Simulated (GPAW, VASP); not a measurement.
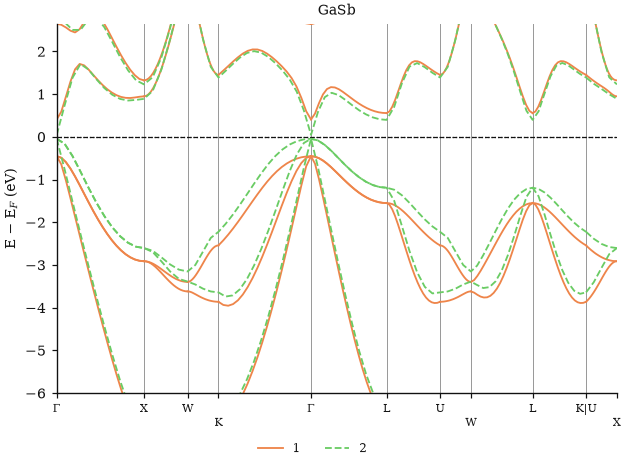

Band structures of zincblende GaSb, space group F-43m, 2 atoms in the primitive cell (cubic a = 6.118 Å), by two methods on the same cell. Each is counted from its own Fermi level.

Q: Which curve is which? The methods: PBE (GPAW), TB-mBJ (VASP).

A: 1 is TB-mBJ (VASP); 2 is PBE (GPAW). TB-mBJ (VASP) gives a gap of 0.86 eV along the path and PBE (GPAW) gives a gap of 0.09 eV along the path.

Settings. TB-mBJ (VASP): VASP PAW PBE potentials, release 64 (Sb, Ga_d), no spin polarisation, no spin-orbit coupling, 8×8×8 k mesh, 520 eV cutoff, Fermi-Dirac smearing of 0.05 eV (VASP). PBE (GPAW): PAW data sets generated in the run's folder for this functional, no spin polarisation, no spin-orbit coupling, 6×6×6 k mesh, 600 eV cutoff, Fermi-Dirac smearing of 0.05 eV (GPAW).

The two runs differ in program as well. Spin-orbit coupling is left out, which matters for Sb. LDA, GGA and most meta-GGA functionals understate gaps. TB-mBJ (VASP): the PAW data sets were made with another functional. TB-mBJ (VASP): this is a model potential built to give gaps, with no total energy.

Wall times: PBE band structure in GPAW, 16 s on one thread of AMD EPYC 9R45 (Zen 5). Each time covers all that its run computed. The hosts were shared, so the times are rough.
